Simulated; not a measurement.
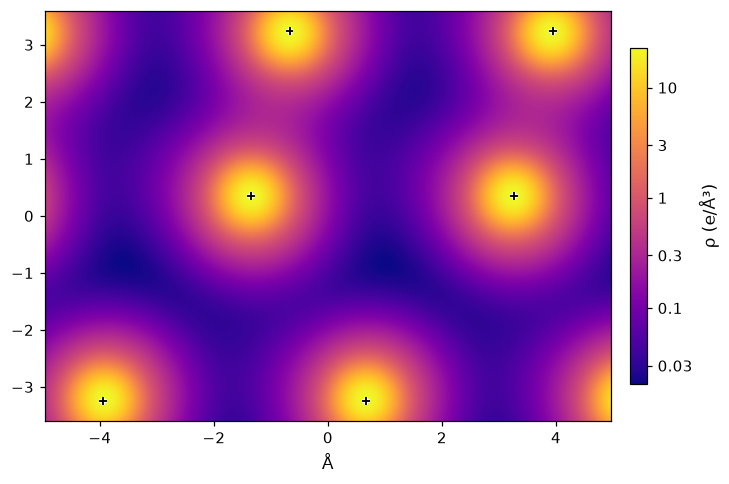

The valence charge density (pseudo) on a plane through atoms (crosses mark nuclei in the plane).

All numbers below come from an electronic-structure code, Kohn-Sham DFT of a periodic cell, LDA, built-in PAW.

Candidates:
A. LaN, a = 4.14 Å, b = 4.14 Å, c = 5.92 Å, α = 90.00°, β = 90.00°, γ = 120.00°. Space group P6₃mc; a structure from a database of computed crystals, not necessarily the ambient phase; computed pressure about −5 GPa in this cell.
B. Sb, a = 4.62 Å, b = 4.51 Å, c = 6.63 Å, α = 90.00°, β = 101.72°, γ = 90.00°. Space group P2₁/m; a structure from a database of computed crystals, not necessarily the ambient phase; not relaxed (largest force 0.5 eV/Å); computed pressure about −6 GPa in this cell.
C. SiO₂, a = 4.95 Å, b = 4.95 Å, c = 7.31 Å, α = 90.00°, β = 90.00°, γ = 90.00°. Space group I-42d; a structure from a database of computed crystals, not necessarily the ambient phase.

Q: Which candidate gave the map?

A: Candidate B: Sb on the (010) plane of the conventional cell, which holds Sb. Sb–Sb (2.97 Å): ρ is about 0.32 e/Å³ halfway.

Wall-clock times: LDA single point (2 runs, 4 atoms), 4.4 to 13 s each on 2 threads of Arm Neoverse V1; LDA band structure (6 atoms), 31 s on one thread of Intel Xeon at 2.3 GHz. This isn't a like-for-like benchmark. The hosts were shared, and the program was a development build.
